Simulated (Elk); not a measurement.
# RbCl: single-point calculation

RbCl (Fm-3m, 2 atoms in the cell), computed with DFT, PBEsol, all-electron APW+lo, Dirac cores, scalar-relativistic bands; ground state, no spin polarisation (Elk 11.2.3 (patched build)).

The structure derives from an entry of the Crystallography Open Database.

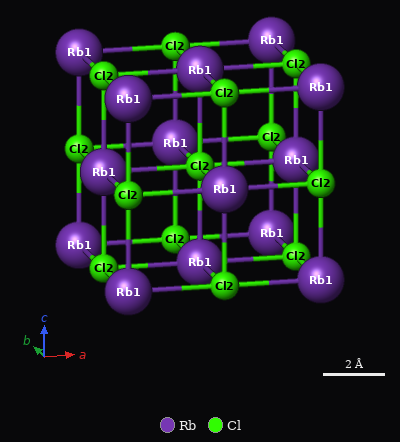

Figure 1. The structure (ball-and-stick view of the cell 4 times as large as that of the calculation, set on its symmetry axes, seen slightly off an axis; atoms are numbered from 1 in the order of the input).

Results in brief:

| quantity | value |
| --- | --- |
| outcome | converged |
| space group (tolerance 0.01 Å) | Fm-3m (225) |
| total energy | −3440.587853 hartree |
| Fermi energy | −0.000970 hartree |
| gap on the k-point mesh | 4.91 eV |
| hardware | 1 thread of Arm Neoverse V1, 24 GiB of memory available, shared host |
| wall time | 9.1 s |
| peak memory | 0.08 GiB |

The input (elk.in):
```
tasks
  0

xctype
  22

rgkmax
  7.5

gmaxvr
  14.0

lmaxapw
  9

lmaxo
  7

lmaxi
  2

nrmtscf
  1.5

lradstp
  4

nempty
  5

epspot
  1e-06

epsengy
  0.0001

maxscl
  150

swidth
  0.001

sppath
  './'

avec
  0.00000000000 6.18696333202 6.18696333202
  6.18696333202 0.00000000000 6.18696333202
  6.18696333202 6.18696333202 0.00000000000

atoms
  2
  'Rb.in'
  1
  0.000000000000 0.000000000000 0.000000000000   0.000 0.000 0.000
  'Cl.in'
  1
  0.500000000000 0.500000000000 0.500000000000   0.000 0.000 0.000

ngridk
  6 6 6
```

Command:
```bash
OMP_NUM_THREADS=1 elk
```

Standard output:
```
┌─────────────────────────────────┐
│ Elk code version 11.2.3 started │
└─────────────────────────────────┘

Info(readinput): the functional depends on the density's gradient
 twice the muffin-tin radial points are taken where nrmtscf is not given

┌──────────────────┐
│ Current task : 0 │
└──────────────────┘

┌──────────────────┐
│ Elk code stopped │
└──────────────────┘
```

INFO.OUT (set-up, first and last loops):
```
┌─────────────────────────┐
│ Elk code version 11.2.3 │
└─────────────────────────┘

All units are atomic (Hartree, Bohr, etc.)

┌─────────────────────────────────────────────────┐
│ Ground-state run starting from atomic densities │
└─────────────────────────────────────────────────┘

Lattice vectors :
   0.000000000       6.186963332       6.186963332
   6.186963332       0.000000000       6.186963332
   6.186963332       6.186963332       0.000000000

Reciprocal lattice vectors :
 -0.5077761876      0.5077761876      0.5077761876
  0.5077761876     -0.5077761876      0.5077761876
  0.5077761876      0.5077761876     -0.5077761876

Unit cell volume      :    473.6555408
Brillouin zone volume :   0.5236932583

Muffin-tin inner radius fraction :   0.1000000000E-01

Nuclei treated as point charges

Species : 1 (Rb)
 parameters loaded from : Rb.in
 name : rubidium
 nuclear charge    :   -37.00000000
 electronic charge :    37.00000000
 atomic mass :    155798.2686
 muffin-tin radius :    2.600000000
 number of radial points in muffin-tin :    897
 inner part over the whole radius :   0.9523979365E-02
 number on inner part of muffin-tin    :    641
 approximate nuclear radius :   0.7999050501E-04
 number of mesh points to nuclear radius :    326
 atomic positions (lattice), magnetic fields (Cartesian) :
  1 :   0.00000000  0.00000000  0.00000000    0.00000000  0.00000000  0.00000000

Species : 2 (Cl)
 parameters loaded from : Cl.in
 name : chlorine
 nuclear charge    :   -17.00000000
 electronic charge :    17.00000000
 atomic mass :    64626.86550
 muffin-tin radius :    2.200000000
 number of radial points in muffin-tin :    597
 inner part over the whole radius :   0.9600357038E-02
 number on inner part of muffin-tin    :    421
 approximate nuclear radius :   0.6305718926E-04
 number of mesh points to nuclear radius :    201
 atomic positions (lattice), magnetic fields (Cartesian) :
  1 :   0.50000000  0.50000000  0.50000000    0.00000000  0.00000000  0.00000000

Total number of atoms per unit cell :    2
Total muffin-tin volume :    118.2244147
 ratio of muffin-tin to unit cell volume :   0.2495999826

Spin treatment :
 spin-unpolarised

Number of Bravais lattice symmetries :   48
Number of crystal symmetries         :   48
Crystal has inversion symmetry
Real symmetric eigensolver will be used

k-point grid :      6     6     6
k-point offset :    0.000000000       0.000000000       0.000000000
k-point set is reduced with full crystal symmetry group
Total number of k-points :       16

Muffin-tin radius times maximum |G+k| :    7.500000000
 using average radius
Maximum |G+k| for APW functions       :    3.125000000
Maximum (1/2)|G+k|²                   :    4.882812500
Maximum |G| for potential and density :    14.00000000
Constant for pseudocharge density :    9
 order of it for each species :   16  16
 order of it for pair densities of each species (exact exchange by exxq0 0: 17) :   13   9
Radial integration step length :    4

G-vector grid sizes :     40    40    40
Number of G-vectors :    22123

Maximum angular momentum used for
 APW functions            :    9
 outer part of muffin-tin :    7
 inner part of muffin-tin :    2

Total nuclear charge    :   -54.00000000
Total core charge       :    38.00000000
Total valence charge    :    16.00000000
Total excess charge     :    0.000000000
Total electronic charge :    54.00000000

Effective Wigner radius, rₛ :    1.279361913

Number of empty states         :     10
Total number of valence states :     19
Total number of core states    :     38

Third-order local-orbitals added for an l without core states : T
Total number of local-orbitals :     28

Exchange-correlation functional :     22     0     0
 PBEsol, Phys. Rev. Lett. 100, 136406 (2008)
 gradient requirement :    1
 generalised gradient approximation (GGA)

Smearing type :    3
 Fermi-Dirac
Smearing width :   0.1000000000E-02
Effective electronic temperature (K) :    315.7750248

Mixing type :    3
 Broyden mixing, J. Phys. A: Math. Gen. 17, L317 (1984)

Kohn-Sham potential initialised from atomic data

┌──────────────────────────────┐
│ Self-consistent loop started │
└──────────────────────────────┘

┌─────────────────┐
│ Loop number : 1 │
└─────────────────┘

Energies :
 Fermi                       :    -0.13351515337257
 sum of occupied eigenvalues :     -2014.4731728504
 electron kinetic            :      3527.1602728928
 core electron kinetic       :      3470.1661336825
 Coulomb                     :     -6841.5096755896
 Coulomb potential           :     -5371.1742648105
 nuclear-nuclear             :     -362.56014485922
 electron-nuclear            :     -7591.8928346519
 Hartree                     :      1112.9433039216
 Madelung                    :     -4155.9225431843
 xc potential                :     -170.45918093262
 exchange                    :     -123.73079333364
 correlation                 :     -2.8538198369538
 electron entropic           :    -0.23643926599147E-11
 total energy                :     -3440.9340158674

Charges :
 core                        :    38.00000000
 valence                     :    16.00000000
 interstitial                :    2.819999120
 muffin-tins (core leakage)
  species : 1 (Rb)
   atom 1                    :    35.33429329     (  0.9349324040E-04)
  species : 2 (Cl)
   atom 1                    :    15.84570759     (  0.1385819969E-04)
 total in muffin-tins        :    51.18000088
 total calculated charge     :    53.99984198
 total charge                :    54.00000000
 error                       :   0.1580216800E-03

[... loops left out ...]

┌──────────────────┐
│ Loop number : 15 │
└──────────────────┘

Energies :
 Fermi                       :    -0.96961747031121E-03
 sum of occupied eigenvalues :     -2009.4790973628
 electron kinetic            :      3527.1415741373
 core electron kinetic       :      3470.0125129556
 Coulomb                     :     -6841.1967840956
 Coulomb potential           :     -5370.6947892238
 nuclear-nuclear             :     -362.56014485922
 electron-nuclear            :     -7591.6566673855
 Hartree                     :      1113.0200281491
 Madelung                    :     -4155.8493894837
 xc potential                :     -165.92588227631
 exchange                    :     -123.67917866372
 correlation                 :     -2.8534642326495
 electron entropic           :    -0.22836827893490E-11
 total energy                :     -3440.5878528547

Charges :
 core                        :    38.00000000
 valence                     :    16.00000000
 interstitial                :    2.932507139
 muffin-tins (core leakage)
  species : 1 (Rb)
   atom 1                    :    35.40299299     (  0.9215288296E-04)
  species : 2 (Cl)
   atom 1                    :    15.66449987     (  0.1396346661E-04)
 total in muffin-tins        :    51.06749286
 total calculated charge     :    53.99979639
 total charge                :    54.00000000
 error                       :   0.2036109320E-03

┌──────────────────────────────┐
│ Self-consistent loop stopped │
└──────────────────────────────┘

Wrote STATE.OUT
```

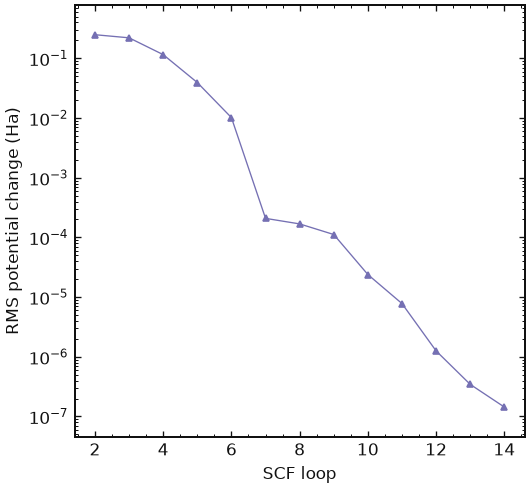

Figure 2. Convergence of the self-consistent field: RMS potential change against the SCF loop. The residual falls at every step.
